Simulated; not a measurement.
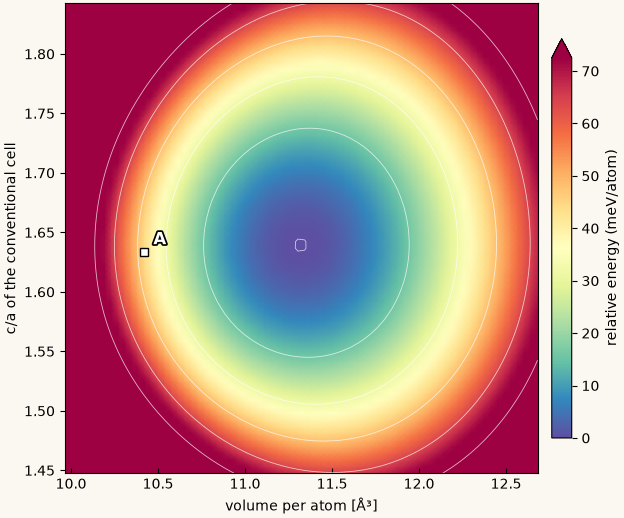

Cu (P6_3/mmc, No. 194; 2 atoms in the cell). The energy is mapped over volume and the cell's shape. First axis: volume per atom. Second axis: c/a of the conventional cell. Nothing is relaxed (symmetry fixes all fractional coordinates). The scan uses a 7 × 7 grid. Points are written as (first, second). Energies: meV/atom, counted from the lowest grid point. All numbers below come from an electronic-structure code, DFT PBEsol, scalar-relativistic, plane waves, PAW. Settings: cutoff 520 eV, k-mesh 24×24×12 in the order of the run's cell vectors, gaussian smearing 0.15 eV, no spin polarisation.

The picture shows a smooth colour map with a few white contour lines, one colour for all values above the top of the scale, the point A. Between grid points the surface is interpolated.

> Is A at rest? If not, where is it pushed?

A, at (10.42 Å³, 1.633), is not a stationary point. The computed force is 107 meV/atom for each Å³ towards larger values of volume per atom and 24 meV/atom for each unit towards larger values of c/a of the conventional cell.

Cost: the run behind this (2 atoms in its input) took 20 min on one thread of Arm Neoverse N1. Launch command: `dft run input.yaml --threads 1 --pin off --max-ram 2048MiB --backend cpu --events-out ev --progress --plain --runs-dir out`. The host was shared with other jobs. The program was a development build.
